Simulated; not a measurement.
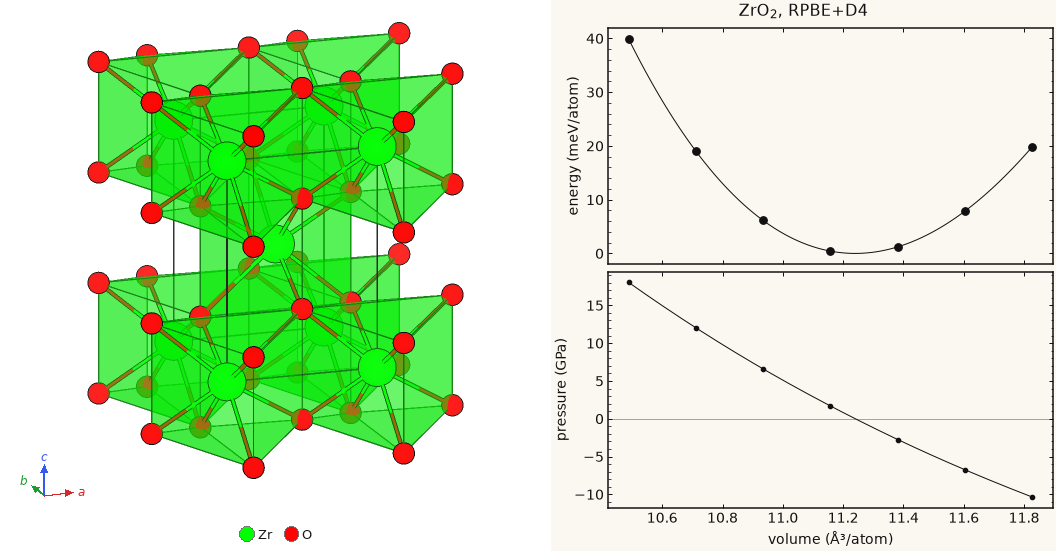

The picture above shows the energy and pressure against volume for ZrO₂, space group P4_2/nmc (No. 137). The conventional cell is drawn beside the plot.

Cell as given: a = 3.596 Å, b = 3.596 Å, c = 5.177 Å, α = 90.00°, β = 90.00°, γ = 90.00°; 6 atoms.

Method: plane-wave DFT, no spin polarisation; energies at scaled volumes of the given cell, shape and fractions fixed, counted from the fit's minimum, third-order Birch-Murnaghan fit. Level: RPBE with D4.

- k mesh: 7×7×5
- occupations: Fermi–Dirac
- smearing width: 0.05 eV
- potentials: built-in PAW
- wave cutoff: 420 eV
- density cutoff: 1680 eV

Give the fitted equation-of-state parameters.

A third-order Birch–Murnaghan fit gives V0 = 11.24 Å³/atom, B0 = 226 GPa and B′ = 4.1.

How does the pressure vary with volume?

It falls from 18.04 GPa at volume 10.49 Å³/atom to −10.36 GPa at 11.83 Å³/atom, and changes sign near 11.24 Å³/atom.

Caveats: the functional was run on potentials made for another functional; the atomic fractions, and in a volume scan the shape, are frozen while scaling, which makes layered, chain and framework solids too stiff.

The computed values:

```
volume (Å³/atom)  energy (meV/atom)  pressure (GPa)
           10.49              39.95           18.04
           10.71              19.03           12.03
           10.93               6.16            6.59
           11.16               0.44            1.69
           11.38               1.22           -2.75
           11.60               7.86           -6.75
           11.83              19.85          -10.36
```

Cost: the RPBE+D4 equation of state behind this (6 atoms in its input) needed 16 s of wall time on 2 threads of AMD EPYC 7R43 (Zen 3). The host was shared with other jobs. The program was a development build.
